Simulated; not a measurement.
System: InGa$_{3}$N$_{4}$, space group P3m1, 8 atoms in the cell.

```cif
data_structure
_symmetry_space_group_name_H-M 'P3m1'
_symmetry_Int_Tables_number 156
_cell_length_a 3.2669
_cell_length_b 3.2669
_cell_length_c 10.7188
_cell_angle_alpha 90.000
_cell_angle_beta 90.000
_cell_angle_gamma 120.000
_cell_volume 99.07
loop_
_atom_site_label
_atom_site_type_symbol
_atom_site_symmetry_multiplicity
_atom_site_Wyckoff_symbol
_atom_site_fract_x
_atom_site_fract_y
_atom_site_fract_z
_atom_site_occupancy
In1 In 1 a 0.00000 0.00000 0.99818 1
Ga1 Ga 1 c 0.66667 0.33333 0.25949 1
Ga2 Ga 1 c 0.66667 0.33333 0.73771 1
Ga3 Ga 1 a 0.00000 0.00000 0.49846 1
N1 N 1 c 0.66667 0.33333 0.08010 1
N2 N 1 c 0.66667 0.33333 0.55597 1
N3 N 1 a 0.00000 0.00000 0.31678 1
N4 N 1 a 0.00000 0.00000 0.79511 1
```

Level of theory: DFT r2SCAN, scalar-relativistic, plane waves, PAW, no spin polarisation, 12×12×4 k mesh, 500 eV cutoff.

Predict the main features of the band structure. The path is Γ–M–K–Γ–A–L–H–A|L–M|H–K.

A semiconductor. The gap along this path is 1.07 eV and direct: both edges lie at Γ. Two bands meet at the valence-band top at Γ: it is doubly degenerate (spin aside). The direct gaps are 4.95 eV at M, 1.07 eV at Γ and 4.97 eV at L.

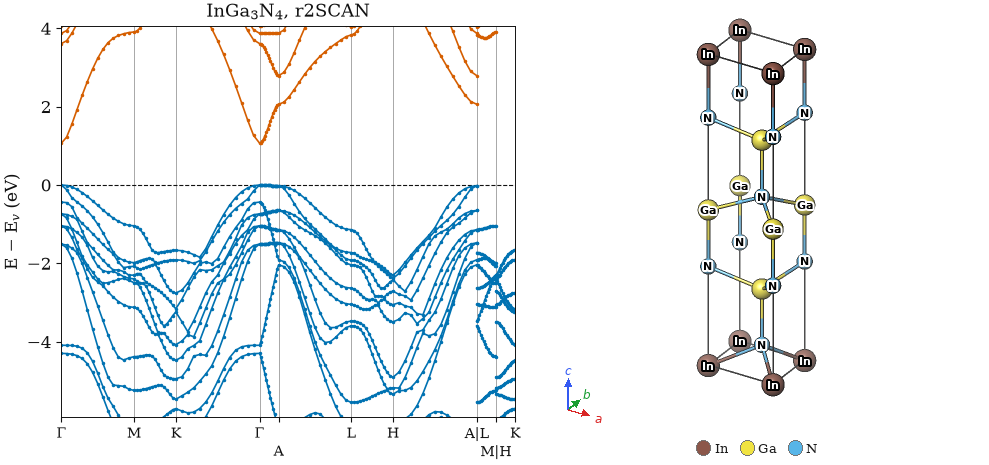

Band structure, beside the structure. Energies are counted from the top of the valence band.

The r2SCAN single point behind this (8 atoms in its input) took 98 s on 2 threads of Intel Xeon 6975P-C (Granite Rapids), with a peak memory of 1.2 GiB. The command was `dft run input.yaml --threads 2 --pin off --max-ram 5120MiB --backend cpu --events-out ev --progress --plain --runs-dir out`. The host was shared, and the program was a development build.
